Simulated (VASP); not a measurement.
## Electronic structure of LiBH4 in real space

```xyz
24
Lattice="0.0000 0.0000 -5.3977 0.0000 -5.4131 0.0000 -6.5784 2.7066 2.6989" Properties=species:S:1:pos:R:3 pbc="T T T"
Li   -0.1167   -5.3061   -5.2030
Li   -3.2824   -2.7929   -2.7694
Li   -0.1919   -2.6697   -2.6166
Li   -3.3383    0.0110    0.0968
B    -5.0115   -1.4415   -1.3090
B    -1.5346   -4.0596   -1.4089
B    -4.8935    1.2588    1.3153
B    -1.5547   -1.2013   -4.1003
H    -4.8910   -1.1034   -0.1326
H    -1.7578   -4.6452   -0.3393
H    -5.6752    1.9160    0.5617
H    -0.5638   -1.6929   -4.6421
H    -3.7156   -3.8695    0.8945
H    -2.5327   -1.7806    0.7944
H    -5.0741   -2.6775   -1.2239
H    -1.3710   -2.8554   -1.1009
H    -5.0496    1.6061   -2.9129
H    -1.5617   -1.4191   -2.8761
H    -6.0643   -0.8800   -1.7423
H    -0.5145   -4.4777   -1.9874
H    -4.0002   -1.1207   -1.9738
H    -2.5231   -4.2952   -2.0987
H    -5.1131    0.0499    1.2850
H    -1.6115    0.0059   -4.1987
```

Space group P1; not relaxed (largest force 1.2 eV/Å); computed pressure about −2 GPa in this cell.

All numbers below come from Kohn-Sham DFT of a periodic cell, r2SCAN with D3(BJ), VASP PAW PBE potentials, recommended (VASP 6.6.1).

The density is the valence pseudo-density of a PAW calculation; it isn't the true density close to the nuclei.

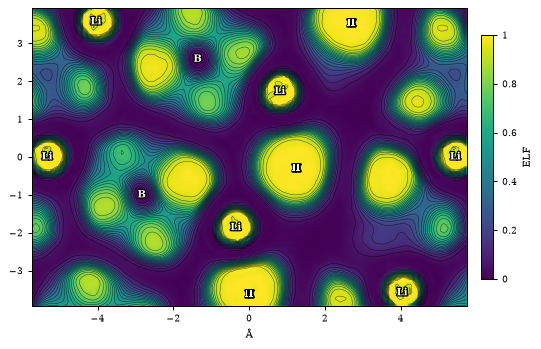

Figure 1. Electron localisation function on the (111) plane of the conventional cell.

> Interpret the plot.

- The plane passes through Li, B and H nuclei.
- Atoms just off the plane (H, 0.4 Å away) can leave unmarked features too.
- Li–H (1.81 Å): the ELF climbs to about 1 towards the hydrogen.

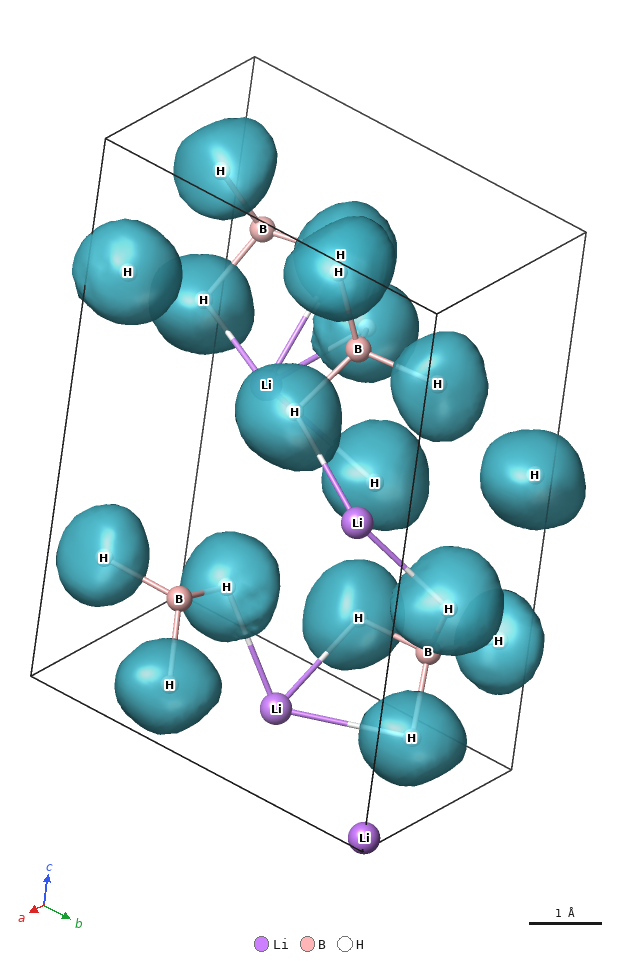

Figure 2. Isosurface of the electron localisation function at 0.9 (cyan), seen slightly off an axis. Core shells and regions of very low density are left out. Sticks mark near contacts.

> What do the ELF domains correspond to?

The surface consists of 16 regions around hydrogen nuclei, counted in one cell of 24 atoms. Any copies at cell faces, edges or corners count once. Along the contacts the grid gives the following. B–H (1.21 Å): the ELF climbs to about 1 towards the hydrogen (an ordinary covalent bond to hydrogen). Li–H (1.77 Å): the ELF climbs to about 1 towards the hydrogen.

> Does the calculation make it a metal, or give it a gap?

It is gapped, with a Kohn–Sham gap of 5.2 eV at the computed k-points (the band edges may lie off the mesh, which would make the gap smaller).

The r2SCAN+D3(BJ) single point behind this (24 atoms in its input) needed 7.9 min of wall time on one MPI rank of Intel Xeon Platinum 8488C (Sapphire Rapids). Launch command: `mpirun -np 1 vasp_std > vasp.out`. The host was shared with other jobs, which can slow a run.
